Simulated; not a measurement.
Read the following structure.

```
CELL_PARAMETERS angstrom
2.44561 0.00000 0.00000
0.00000 4.23346 0.00000
0.00000 0.00000 6.72251
ATOMIC_POSITIONS crystal
C 0.50000 0.66669 0.50000
C 0.00000 0.83331 0.50000
C 0.50000 0.16669 0.00000
C 0.00000 0.33331 0.00000
C 0.00000 0.66669 0.00000
C 0.50000 0.83331 0.00000
C 0.00000 0.16669 0.50000
C 0.50000 0.33331 0.50000
```

Summarise the structure in words.

The element is carbon. The symmetry is that of Fmmm (No. 69), on a face-centred orthorhombic lattice. The cell holds eight atoms. C is linked to three C in a trigonal planar arrangement at 1.41 Å. The contacts within bonding distance build C layers parallel to (001).

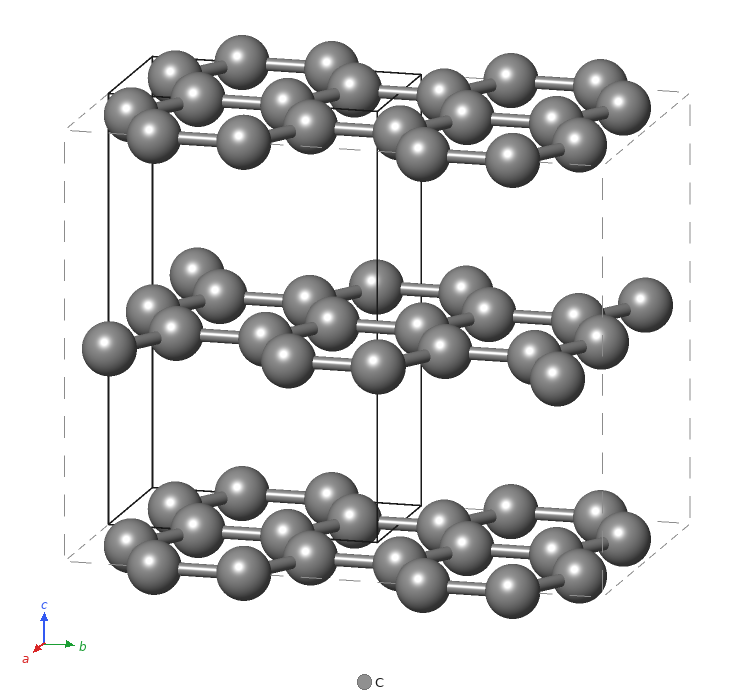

Ball-and-stick representation of a periodic structure, projected slightly off an axis. A block of 2×2×1 cells is shown, with one conventional unit cell in solid outline.

Starting structure: a structure listed in the Materials Project. The atoms were relaxed in a fixed cell with DFT LDA, scalar-relativistic, plane waves, PAW.
